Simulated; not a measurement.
Start from this file.

```yaml
crystal:
  lattice:
    - [3.21626, 0.00000, 0.00000]
    - [0.00000, 3.21626, 0.00000]
    - [0.00000, 0.00000, 24.09695]
  atoms:
    - { symbol: Ga, position: [0.50000, 0.50000, 0.31124] }
    - { symbol: N, position: [0.50000, 0.00000, 0.35843] }
    - { symbol: Ga, position: [0.00000, 0.00000, 0.40562] }
    - { symbol: N, position: [0.00000, 0.50000, 0.45281] }
    - { symbol: Ga, position: [0.50000, 0.50000, 0.50000] }
    - { symbol: N, position: [0.50000, 0.00000, 0.54719] }
    - { symbol: Ga, position: [0.00000, 0.00000, 0.59438] }
    - { symbol: N, position: [0.00000, 0.50000, 0.64157] }
    - { symbol: Ga, position: [0.50000, 0.50000, 0.68876] }
```

> Work out the structure from the coordinates.

The solid is Ga5N4. Atoms per cell: 9 (5 Ga, 4 N). The neighbours of N are four Ga in a tetrahedral arrangement at 1.97 Å. Ga takes three kinds of site: 2f with two N in a bent arrangement at 1.97 Å; 2e with four N in a tetrahedral arrangement at 1.97 Å; 1c with four N in a tetrahedral arrangement at 1.97 Å. The contacts within bonding distance build Ga5N4 layers parallel to (001).

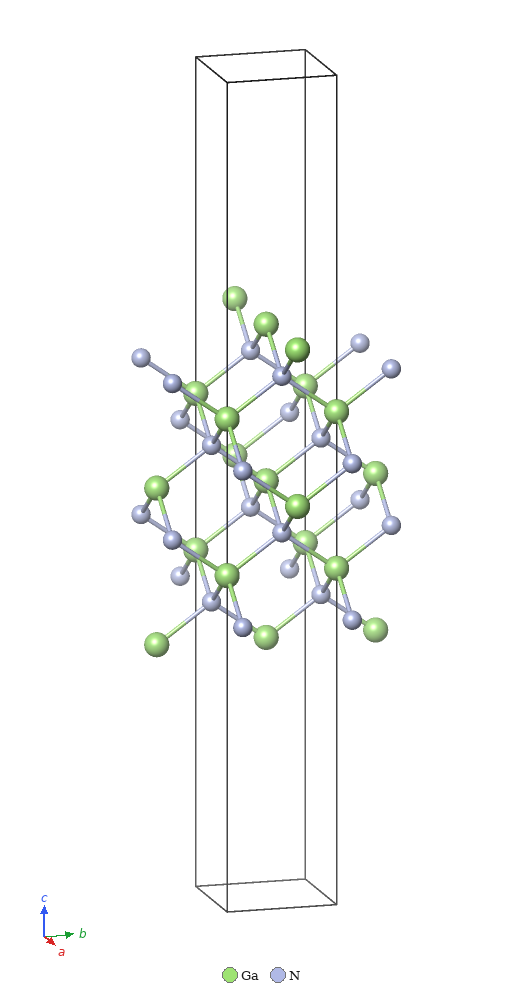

Shown here is a ball-and-stick view of the crystal, taken slightly off an axis. The simulation cell is drawn as a box. Atoms outside the box are added where they are bonded to one inside.

It goes back to a structure based on an entry of the Materials Project, from which, or from its relaxed cell, a slab was cut. Earlier steps of the study, as a rule a relaxation of our own, may have changed the cell and positions, so they can lie some per cent off the listed ones. A calculation with the program used it as input.

At this level of theory the run's own cell isn't at rest (forces up to 0.9 eV/Å), so its distances can differ from those at equilibrium, the more so the softer the solid.

The PBE single point behind this (9 atoms in its input) needed 89 s of wall time on one thread of Intel Xeon at 2.5 GHz (Skylake/Cascade Lake), with a peak memory of 0.55 GiB. Command: `dft run input.yaml --threads 1 --pin off --max-ram 2560MiB --backend cpu --events-out ev --progress --plain --runs-dir out`. The host was shared with other jobs. The program was a development build.
